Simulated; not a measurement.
# A series of single points on HfB

System: HfB (R3m, 2 atoms in the cell).
Method: DFT PBEsol, scalar-relativistic, plane waves, PAW, no spin polarisation.

The 7 runs differ only in the geometry, by a shift of atoms along one path in a fixed cell. The shift s is measured from run 4: B2 moves along the Cartesian direction (−0.58, −0.58, −0.58). The structure derives from an entry of the Crystallography Open Database.

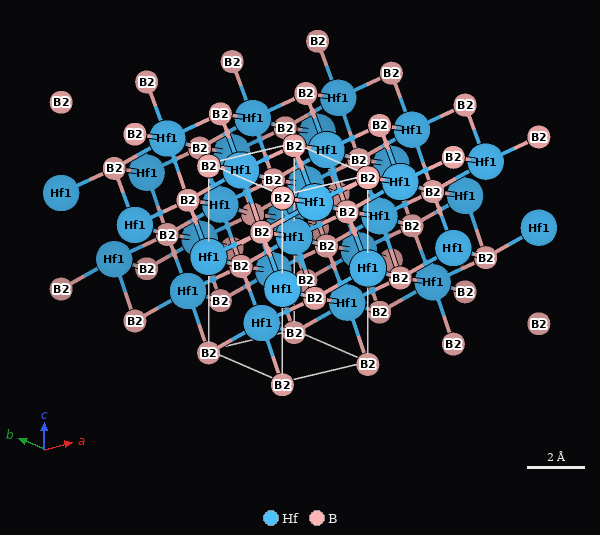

Figure 1. The structure of run 4 (ball-and-stick view of the cell 3 times as large as that of the calculation, set on its symmetry axes, repeated 3 × 3 × 1, seen at an oblique angle; atoms are numbered from 1 in the order of the input). An atom can appear more than once, as a periodic image.

## Input of run 4
```yaml
crystal:
  lattice:
    - [0.0, 2.31, 2.31]
    - [2.31, 0.0, 2.31]
    - [2.31, 2.31, 0.0]
  atoms:
    - { symbol: Hf, position: [0.5, 0.5, 0.5] }
    - { symbol: B, position: [0.014058854, 0.014058854, 0.014058854] }
basis:
  ecutwfc: 420
kpoints:
  mp_grid: { grid: [18, 18, 18] }
hamiltonian:
  xc: pbesol
scf:
  occupations: { method: gaussian, width: 0.15 }
output:
  forces: true
  stress: true
  eigenvalues: true
```

Command:
```bash
dft run input.yaml --threads 1 --pin off --max-ram 2560MiB --backend cpu --events-out ev --progress --plain --runs-dir out
```

Lattice vectors (Å) and fractional positions of run 4:
```
   0.000000    2.310000    2.310000
   2.310000    0.000000    2.310000
   2.310000    2.310000    0.000000
Hf  0.500000  0.500000  0.500000
B   0.014059  0.014059  0.014059
```

Run 5 differs from it as follows:
```diff
-    - { symbol: B, position: [0.014058854, 0.014058854, 0.014058854] }
+    - { symbol: B, position: [0.0093725693, 0.0093725693, 0.0093725693] }
```

## Results, with one run withheld

```tsv
run	shift s of B2 (Å)	free energy per atom, from the lowest run given (meV)	pressure (GPa)	force along the path (eV/Å)
1	−0.1500	193.46	28.29	3.040
2	−0.1125	140.55	27.03	2.601
3	−0.0750	96.00	25.95	2.152
4	0.0000	31.84	24.37	1.276
5	0.0375	?	?	?
6	0.0750	0.00	23.58	0.424
7	0.2625	59.81	25.06	−1.709
```

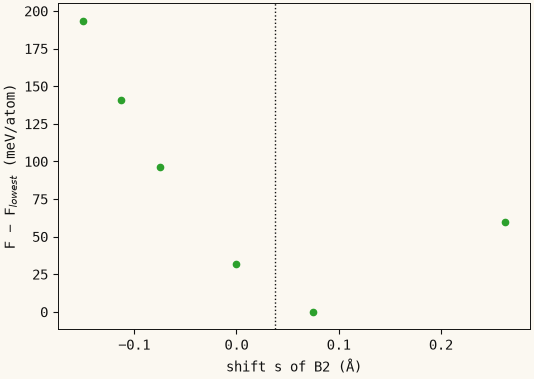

Figure 2. Free energy per atom of the runs given; the dotted line marks run 5.

Estimate the energy of run 5 from the others.

A cubic polynomial in the coordinate, fitted to the 6 runs given, misses them by at most 0.08 meV per atom. With x = s − 0.0000, it reads F = 31.758 − 638.89 x + 2895.3 x² − 207.01 x³ (meV per atom). At run 5 it gives 11.86 meV per atom, and the run itself gives 11.93. The slope of the fit gives a force −dF/ds of 0.845 eV/Å along the path (summed over the atoms that move), and the printed forces give 0.849 eV/Å. The fit has its minimum at s = 0.1117 Å.

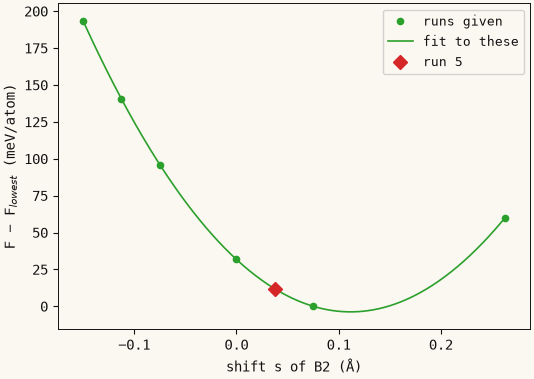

Figure 3. The fit and the withheld run.

## Output, shortened to warnings, some set-up lines, iterations and results (run 5)
```
Basis set: ecut = 420 eV, 531 PW (Γ), exchange–correlation on 48×48×48 points (8 copies of the dense FFT grid, shifted against one another)
Symmetry: 6 space group operations
k-points: 580 of 5832 (time reversal used)
Initial density: superposition of atomic densities (neutral atoms: chi_scale 0, normalization atom), corrected by the library's trained network
[...]
SCF iter   1: F=—  HF=-15751.352559 eV  |F-HF|=—  |Δ(HF+E_count)|=         —  Δρ=6.47e-3  dr2=1.30e-2  ethr=1.77e-3  ⟨swp⟩=4.9  Hψ=45718  notcnv=0
SCF iter   2: F=—  HF=-15751.349609 eV  |F-HF|=—  |Δ(HF+E_count)|=   2.95e-3  Δρ=3.56e-3  dr2=3.83e-3  ethr=4.48e-5  ⟨swp⟩=1.2  Hψ=15864  notcnv=0  defer=2
SCF iter   3: F=—  HF=-15751.348573 eV  |F-HF|=—  |Δ(HF+E_count)|=   1.04e-3  Δρ=5.14e-4  dr2=5.09e-5  ethr=1.32e-5  ⟨swp⟩=2.0  Hψ=12913  notcnv=0  defer=3
SCF iter   4: F=—  HF=-15751.348590 eV  |F-HF|=—  |Δ(HF+E_count)|=   1.65e-5  Δρ=4.20e-4  dr2=4.11e-5  ethr=1.76e-7  ⟨swp⟩=3.0  Hψ=21041  notcnv=0  defer=4
SCF iter   5: F=—  HF=-15751.348530 eV  |F-HF|=—  |Δ(HF+E_count)|=   5.92e-5  Δρ=6.92e-5  dr2=1.31e-6  ethr=1.42e-7  ⟨swp⟩=2.1  Hψ=19423  notcnv=0  defer=3
SCF iter   6: F=—  HF=-15751.348529 eV  |F-HF|=—  |Δ(HF+E_count)|=   1.30e-6  Δρ=2.23e-5  dr2=7.15e-8  ethr=3.45e-10  ⟨swp⟩=5.3  Hψ=60570  notcnv=0
SCF iter   7: F=-15751.348529 eV  HF=-15751.348529 eV  |F-HF|=1.52e-9  |Δ(HF+E_count)|=   4.84e-8  Δρ=3.24e-6  dr2=1.32e-9  ethr=2.46e-10  ⟨swp⟩=5.0  Hψ=40010  notcnv=0
SCF 1 converged in 7 iterations: F = -15751.348529 eV  dr2 = 1.32e-9
SCF converged after 7 iterations
Free energy (F): -15751.348529 eV
Harris-Foulkes:  -15751.348529 eV  (|F-HF|=1.52e-9)
Internal energy: -15751.336833 eV  (E = F + TS)
E sigma→0 (E₀):  -15751.342681 eV
Entropy (-TS):   -0.011696 eV (-5.848 meV/atom)
Fermi energy:    19.536976 eV
--- Per-component energies (eV) ---
  E_band       = 117.650698
  E_kinetic    = 478.911683
  E_local      = -5020.915772  (includes V_loc(G=0)·N_el)
  E_nonlocal   = -1224.132946
  E_hartree    = 2389.895751
  E_xc         = -332.550478
  E_vxc        = -307.830691  (∫ρ·V_xc dr)
  E_paw        = -6885.051839  (= ΣΔE_a)
  E_vpaw       = 1411.825160  (= ΣTr[D̂ρ^β])
  E_aug_tail   = -0.000005  (compensation charges beyond the density's cutoff)
  E_ewald      = -5158.759029
  E_core_change = 1.265803  (= ΣΔE_core)
  E_smearing   = -0.011696  (= −TS)
  E_closure    = 0.000000  (closes the sum)
  Σ components = -15751.348529   (vs F -15751.348529, Δ=0.00e0)
--- Forces (eV/Å), atoms counted from 1 ---
  atom   1  Hf     0.49004826     0.49004826     0.49004826
  atom   2  B     -0.49005017    -0.49005017    -0.49005017
  max |Σ_I F_I| component: 1.91e-6 eV/Å
--- Stress (GPa, compression-positive) ---
       23.879481      -0.264506      -0.264506
       -0.264506      23.879481      -0.264506
       -0.264506      -0.264506      23.879481
  P = ⅓ Tr σ = 23.8795 GPa (238.795 kbar)
```

Notes: Spin–orbit coupling is left out, which matters for Hf.

Cost: 7 timed runs behind this (PBEsol single point; inputs of 2 atoms) needed 25 to 30 s of wall time each (median 28 s), on one thread of Arm Neoverse V1. The hosts were shared, and the program was a development build.
